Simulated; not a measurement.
System: rocksalt MgSe, space group Fm-3m, 2 atoms in the primitive cell. The cell is scaled uniformly. Method: r2SCAN, all-electron LAPW, no spin polarisation, no spin-orbit coupling, 8×8×8 k mesh.

At 20.25 Å³/atom the lowest conduction levels at the points plotted lie 2.50 eV (X), 3.53 eV (Γ), 3.71 eV (K) and 4.54 eV (L) above the valence top at Γ.

> How does each level move from 19.03 Å³/atom to 21.46 Å³/atom?

X falls by 0.20 eV, Γ falls by 0.88 eV, K falls by 0.15 eV and L falls by 0.17 eV. Straight lines against ln V have slopes of −1.7 eV at X, −7.3 eV at Γ, −1.3 eV at K and −1.4 eV at L. The lowest is the one at X, over the whole range, so among these points the gap stays indirect.

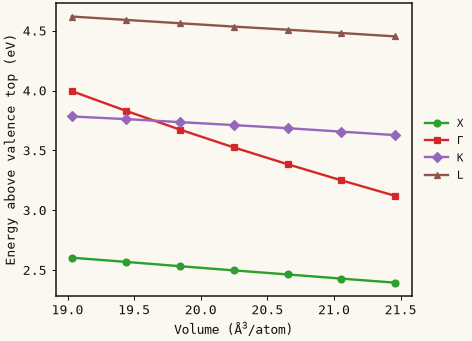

Lowest conduction level at each named k point, counted from the valence-band top at Γ.

```
       volume  X (eV)  Γ (eV)  K (eV)  L (eV)  pressure (GPa)
19.03 Å³/atom    2.60    4.00    3.78    4.62             5.6
19.44 Å³/atom    2.57    3.83    3.76    4.59             3.8
19.84 Å³/atom    2.53    3.68    3.74    4.56             2.2
20.25 Å³/atom    2.50    3.53    3.71    4.54             0.8
20.65 Å³/atom    2.46    3.38    3.69    4.51            −0.6
21.06 Å³/atom    2.43    3.25    3.66    4.48            −1.7
21.46 Å³/atom    2.40    3.12    3.63    4.45            −2.8
```

Spin-orbit coupling is left out, which matters for Se. LDA, GGA and most meta-GGA functionals understate gaps.

Time and hardware: 7 timed runs behind this (r2SCAN single point; inputs of 2 atoms) took 5.7 to 6.9 s of wall time each (median 5.8 s), on one thread of Arm Neoverse V1. Launch command: `dft run input.yaml --threads 1 --pin off --max-ram 3072MiB --backend cpu --events-out ev --progress --plain --runs-dir out`. The hosts were shared with other jobs. The program was a development build.
